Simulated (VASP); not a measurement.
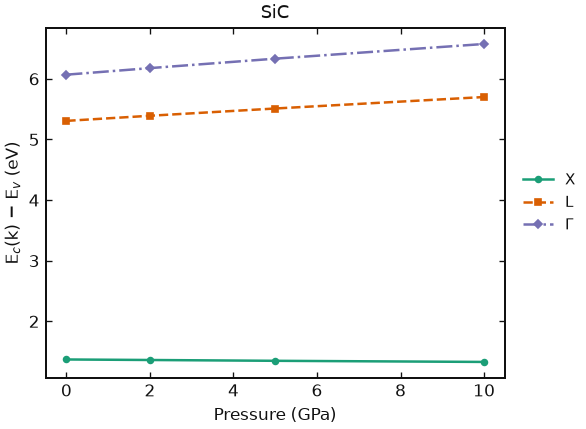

Lowest conduction level at each named k point, counted from the valence-band top at Γ.

System: zincblende SiC, space group F-43m (No. 216), 2 atoms in the primitive cell. Cell and atoms are relaxed at each pressure; at 0 GPa, cubic a = 4.379 Å. VASP 6.6.1; PBE, VASP PAW PBE potentials, release 64 (Si, C), no spin polarisation, no spin-orbit coupling, 10×10×10 k mesh, 600 eV cutoff, Fermi-Dirac smearing of 0.05 eV.

How does each level move from 0 GPa to 10 GPa?

X falls by 0.04 eV, L rises by 0.39 eV and Γ rises by 0.51 eV.

What are the pressure coefficients?

Straight lines through the points have slopes of −4 at X, +39 at L and +51 at Γ (meV per GPa).

Which of these conduction levels is lowest, and does that change?

The lowest is the one at X, over the whole range, so among these points the gap stays indirect.

The values:
```csv
pressure,X (eV),L (eV),Γ (eV),volume (Å³/atom)
0 GPa,1.37,5.31,6.07,10.49
2 GPa,1.36,5.39,6.18,10.40
5 GPa,1.35,5.51,6.33,10.26
10 GPa,1.33,5.70,6.58,10.05
```

LDA, GGA and most meta-GGA functionals understate gaps.

Run times: 4 timed runs behind this (PBE cell relaxation; inputs of 2 atoms) took 14 to 22 s of wall time each, on one MPI rank of Intel Xeon 6975P-C (Granite Rapids). Launch command: `mpirun -np 1 vasp_std > vasp.out`. The hosts were shared with other jobs, which can slow a run.
